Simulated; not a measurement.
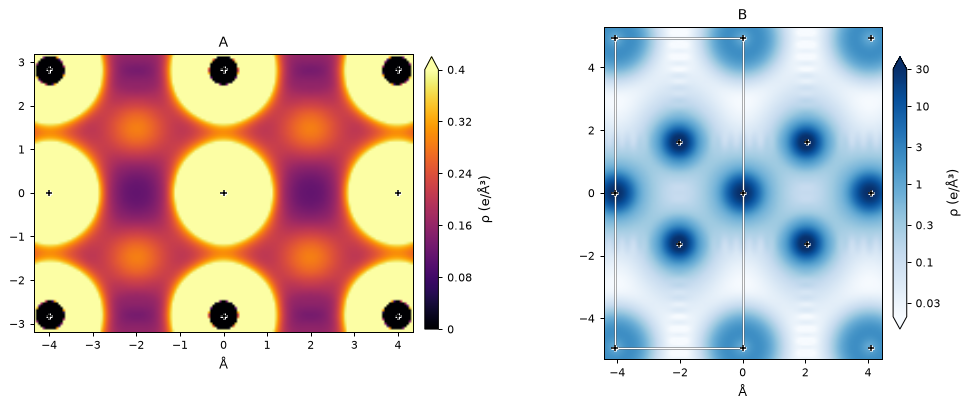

The valence charge density (pseudo) of 2 systems, each on a plane through atoms (crosses mark nuclei in the plane).

The calculation used DFT, PAW plane waves, PBE.

System 1: CePd$_{3}$, the (110) plane of the conventional cell. Space group Pm-3m; built by placing these elements on a known structure type; computed pressure about 20 GPa in this cell; computed without spin polarisation; no Hubbard U on the f states and no spin–orbit coupling.

```
CELL_PARAMETERS angstrom
4.00377 0.00000 0.00000
0.00000 4.00377 0.00000
0.00000 0.00000 4.00377
ATOMIC_POSITIONS crystal
Pd 0.00000 0.50000 0.50000
Pd 0.50000 0.00000 0.50000
Pd 0.50000 0.50000 0.00000
Ce 0.00000 0.00000 0.00000
```

System 2: RbZn$_{4}$As$_{3}$, the (010) plane of the conventional cell. Space group P4/mmm; computed pressure about 5 GPa in this cell.

```
CELL_PARAMETERS angstrom
4.08641 0.00000 0.00000
0.00000 4.08641 0.00000
0.00000 0.00000 9.90262
ATOMIC_POSITIONS crystal
Rb 0.00000 0.00000 0.50000
Zn 0.00000 0.50000 0.16388
Zn 0.50000 0.00000 0.16388
Zn 0.00000 0.50000 0.83612
Zn 0.50000 0.00000 0.83612
As 0.50000 0.50000 0.30626
As 0.50000 0.50000 0.69374
As 0.00000 0.00000 0.00000
```

Match each panel to its system.

Panel A is system 1, CePd$_{3}$: the plane holds Pd and Ce. Ce–Pd (2.83 Å): the density is about 0.3 e/Å³ at the midpoint. Panel B is system 2, RbZn$_{4}$As$_{3}$: the plane holds Rb, Zn and As. Zn–As (2.61 Å): the density is about 0.33 e/Å³ at the midpoint.

Run times: of two timed runs behind this (inputs of 4 to 8 atoms), the shorter needed 22 s of wall time and the longer 90 s, on 2 threads of Intel Xeon 6975P-C (Granite Rapids) or Intel Xeon Platinum 8375C (Ice Lake). Launch command: `dft run input.yaml --threads 2 --pin off --max-ram 2560MiB --backend cpu --events-out ev --progress --plain --runs-dir out`. The hosts were shared, so the times are rough. The program was a development build.
